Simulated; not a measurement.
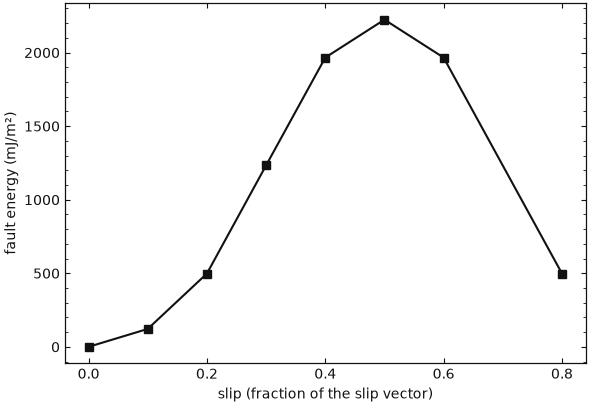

The plot gives the computed fault energy against slip for WC, space group Fm-3m (No. 225).

The given structure:
```
CELL_PARAMETERS angstrom
-2.18242 -2.18242 0.00000
2.18242 -2.18242 0.00000
0.00000 0.00000 8.72966
ATOMIC_POSITIONS crystal
W 0.50000 0.50000 0.12500
W 0.00000 0.00000 0.37500
W 0.50000 0.50000 0.62500
W 0.00000 0.00000 0.87500
C 0.00000 0.00000 0.12500
C 0.50000 0.50000 0.37500
C 0.00000 0.00000 0.62500
C 0.50000 0.50000 0.87500
```

Calculation: rigid slide of a crystal across a plane by tilting cell vector c, one fault a cell, unrelaxed, by plane-wave density functional theory with PAW datasets, free energies less that of the undisturbed cell; scalar-relativistic. Level: r2SCAN, no spin polarisation.

- wave cutoff: 500 eV
- k mesh: 19×19×7
- occupations: Gaussian
- smearing width: 0.15 eV
- k shift: (0, 0, 0) (mesh steps)
- start: relaxed
- height of the cut: 0 (fraction of cell vector c)
- slip vector: (1, 0) (multiples of cell vectors a and b)

The points at slip 0.6 and 0.8 follow from computed ones by symmetry.

How high is the barrier to slip, and is there a metastable fault?

Answer. The highest fault energy among the points, a lower bound to the barrier to rigid slip along this vector, is 2220 mJ/m² at slip 0.5; no local minimum, hence no metastable fault, shows among the points.

Time and hardware: 6 of the runs behind this (r2SCAN single point; inputs of 8 atoms) needed 35 s to 1.9 min of wall time each (median 89 s), on 2 threads of Intel Xeon Platinum 8488C (Sapphire Rapids). Launch command: `dft run input.yaml --threads 2 --pin off --max-ram 5120MiB --backend cpu --events-out ev --progress --plain --runs-dir out`. The hosts were shared, so the times are rough. The program was a development build.
